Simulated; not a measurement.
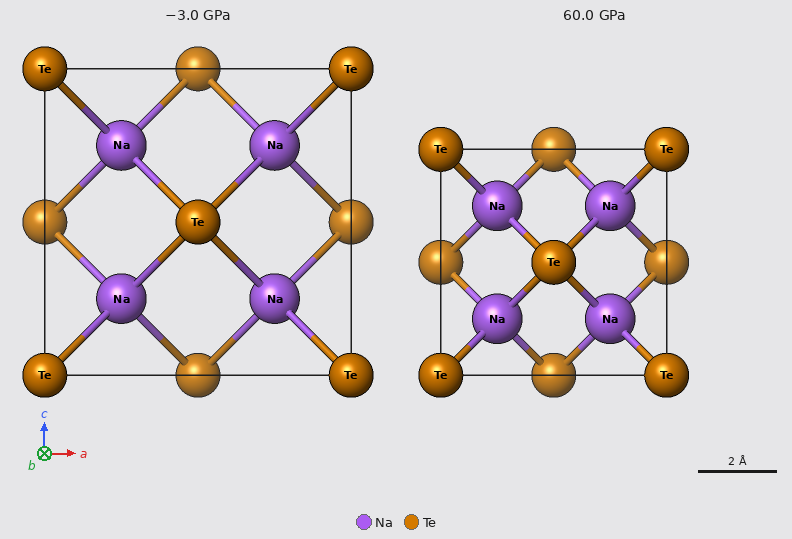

Crystalline Na2Te (set up in Fm-3m), relaxed (cell and atoms) at several target pressures. The picture shows the first and the last member. Style: ball-and-stick. Shown: the conventional cell (4 times the calculation's cell), along the b axis. Lengths and directions refer to the drawn axes.

Computed with an electronic-structure code: DFT r2SCAN, scalar-relativistic, plane waves, PAW. Set-up: plane-wave cutoff 500 eV; k-point mesh 6 × 6 × 6 at −3.0 to 30.0, 8 × 8 × 8 at 60.0 GPa; occupations gaussian; smearing width 0.02 eV; no spin polarisation; cell and atoms relaxed; force threshold 0.008 eV/Å.

```
pressure (GPa)  volume (Å³/atom)  a (Å)  band gap (eV)
          −3.0            40.887  7.887           2.06
           0.0            32.133  7.279           2.67
           3.0                 ?      ?              ?
           8.0            25.456  6.735           3.27
          15.0            22.795  6.491           3.16
          30.0            19.579  6.171           2.94
          60.0            16.382  5.814           2.57
```

**Estimate the missing row from the others, and compare with the calculation.**

Murnaghan's form V = V₀(1 + B′P/B₀)^(−1/B′), with V₀ = 32.133 Å³ from the row at zero pressure, fits the other rows with B₀ = 19.4 GPa and B′ = 3.95 (largest miss 0.334 Å³). At 3.0 GPa it gives 32.133 × (1 + 3.95 × 3.0/19.4)^(−1/3.95) = 28.480 Å³ per atom. The calculation gives 28.625 Å³/atom (a = 7.003 Å). The estimate is 0.145 Å³/atom too low. For the gap a parabola through the rows −3.0, 0.0, 8.0 gives 3.07 eV, and the calculation 3.02 eV (semilocal gaps, lower than measured ones as a rule). From the first member to the last: Na–Na 3.944 → 2.907 Å, Na–Te 3.415 → 2.518 Å.

The whole series:

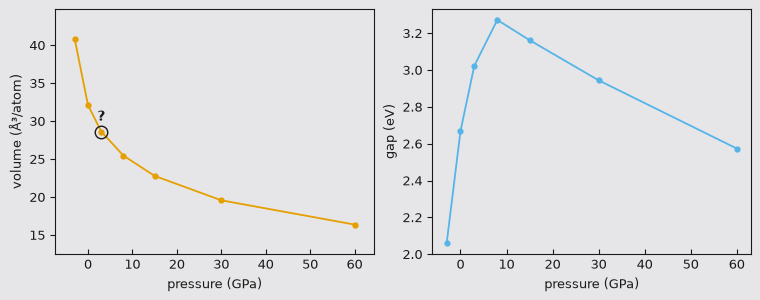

Whether another phase lies lower wasn't checked.

Time and hardware: 7 of the runs behind this (inputs of 3 atoms) took 18 to 38 s of wall time each (median 21 s), on one thread of Arm Neoverse V1. Among them: r2SCAN cell relaxation, 21 s. Launch command: `dft run input.yaml --threads 1 --pin off --max-ram 2560MiB --backend cpu --events-out ev --progress --plain --runs-dir out`. The hosts were shared, so the times are rough. The program was a development build.
